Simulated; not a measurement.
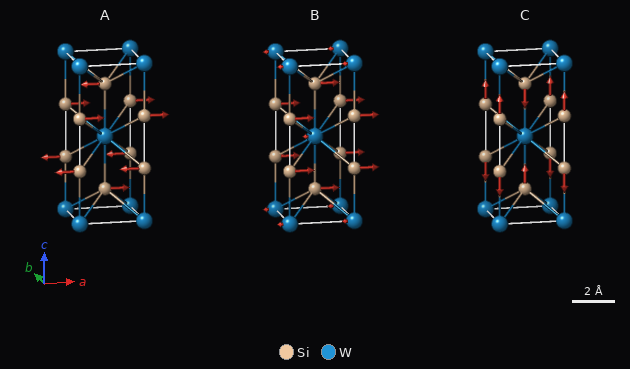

Three optical modes of a crystal of Si2W relaxed at 11 GPa at the zone centre, in no order (one member of each degenerate set). Displacements are drawn as red arrows; their common scale and sign are arbitrary. The picture is a ball-and-stick view of the conventional cell (2 times the calculation's cell), seen slightly off an axis. Lengths and directions refer to the drawn axes.

Level of theory: DFT PBE, scalar-relativistic, plane waves, PAW. Settings: plane-wave cutoff 420 eV; k-point mesh 18 × 18 × 18; occupations fermi dirac; smearing width 0.15 eV; target pressure 11 GPa; no spin polarisation.

The frequencies depend somewhat on the k-mesh and the smearing.

Rank the modes by frequency, softest first.

B (278 cm⁻¹), A (358 cm⁻¹), C (460 cm⁻¹). B, E_u: The Si sublattice moves against the W sublattice, along a; the kinetic energy is shared as Si 77 %, W 23 %. A, E_g: The W atoms stay at rest; all motion is along a; atoms of one kind move against one another, with no net shift of their sublattice. C, A₁g: The W atoms stay at rest; all motion is along c; atoms of one kind move against one another, with no net shift of their sublattice; it stretches short Si–W bonds (2.59 Å). The crystal is metallic in this run.

Time and hardware: the PBE phonon run behind this took 4.4 min (wall time) on one thread of Intel Xeon Platinum 8259CL (Skylake/Cascade Lake), with a peak memory of 1.8 GiB. Command: `dft run input.yaml --threads 1 --pin off --max-ram 3072MiB --backend cpu --events-out ev --progress --plain --runs-dir out`. The host was shared, so the time is rough. The program was a development build.
